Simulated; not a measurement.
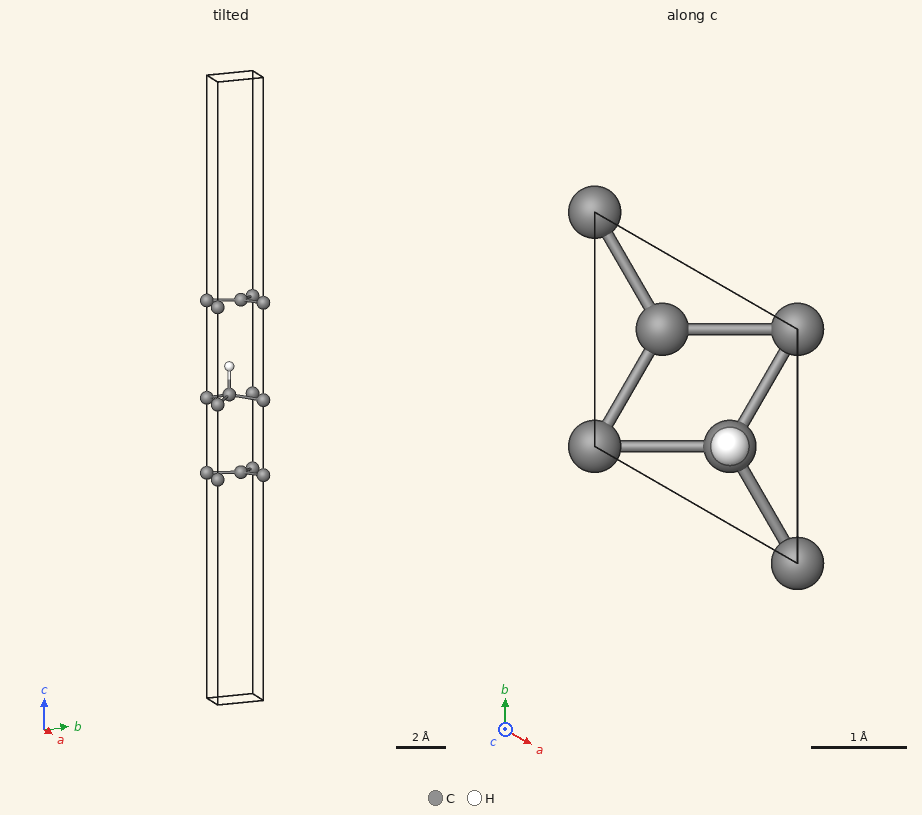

Crystal structure, ball-and-stick style, seen slightly off an axis and along the c axis. The lines enclose the simulation cell; boundary atoms appear with their images.

Chemical formula HC$_{6}$. Atoms per cell: 7 (1 H, 6 C). The neighbours of H is one C at about 1.2 Å. Within bonding distance, the neighbour counts come to C 3 to 4 (mean 3.2). The contacts within bonding distance build C and HC2 layers parallel to (001).

The model was built from a structure based on an entry of the Crystallography Open Database, from which, or from its relaxed cell, a slab was cut and an adsorbate added. The atoms were relaxed in a fixed cell with DFT PBE+D3(BJ), scalar-relativistic, plane waves, PAW, but for two held in place.

Timing: the PBE+D3(BJ) relaxation behind this (7 atoms in its input) took 63 s of wall time on one thread (processor not recorded). The program was a development build.
